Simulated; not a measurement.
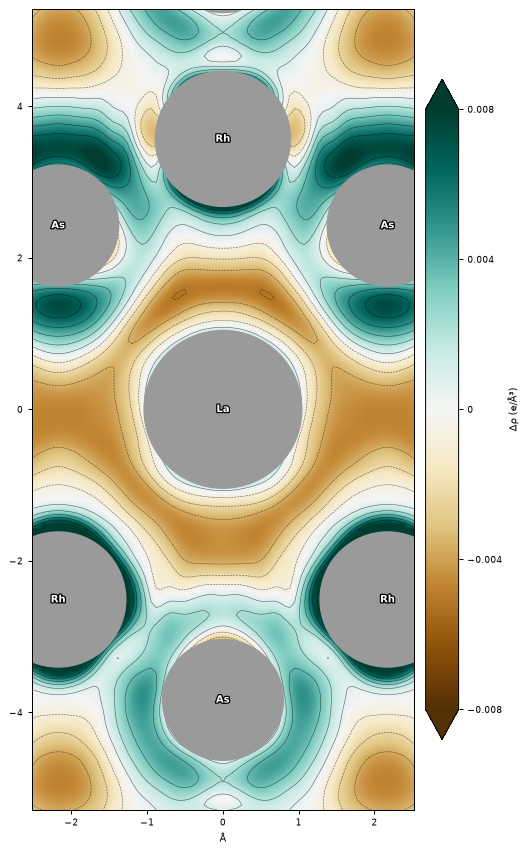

LaAs$_{2}$Rh$_{2}$: difference of two self-consistent densities at the same geometry, ρ(r2SCAN) − ρ(PBE), on the (010) plane of the conventional cell. Grey discs cover the cores, where the PAW densities can't be compared. Cores are masked to 1.0 Å (La), 0.8 Å (As) and 0.9 Å (Rh).

Space group P4/nmm; spin-polarised. r2SCAN tends to overestimate the moments of metals. The cell comes from a database of computed structures, not from a measurement.

Both runs: unnamed code, scalar-relativistic, plane waves and PAW, same cutoff, k-points and PAW files (made with PBE).

Q: How does the change of level move the electrons?

A: Against PBE, and outside the masked cores, the largest gain lies at the edge of the masked core of Rh, and the largest loss, 0.005 e/Å³, lies 1.6 Å from a lanthanum nucleus and 2.0 Å from an arsenic one.
Bader charges are La +1.50, As −0.33 to −0.18 and Rh −0.58 to −0.41 e with PBE and La +1.60, As −0.40 to −0.24 and Rh −0.57 to −0.40 e with r2SCAN.
At this volume the pressure is 2 GPa with PBE and 0 GPa with r2SCAN.
The integrated |spin density| goes from 0.0 to 0.8 μB in the cell of the calculation, and part of the map comes from this change.

Of two timed runs behind this (inputs of 10 atoms), the shorter took 4.9 min of wall time and the longer 6.8 min, on 2 threads of Arm Neoverse N1. Launch command: `dft run input.yaml --threads 2 --pin off --max-ram 4096MiB --backend cpu --events-out ev --progress --plain --runs-dir out`. The hosts were shared, so the times are rough. The program was a development build.
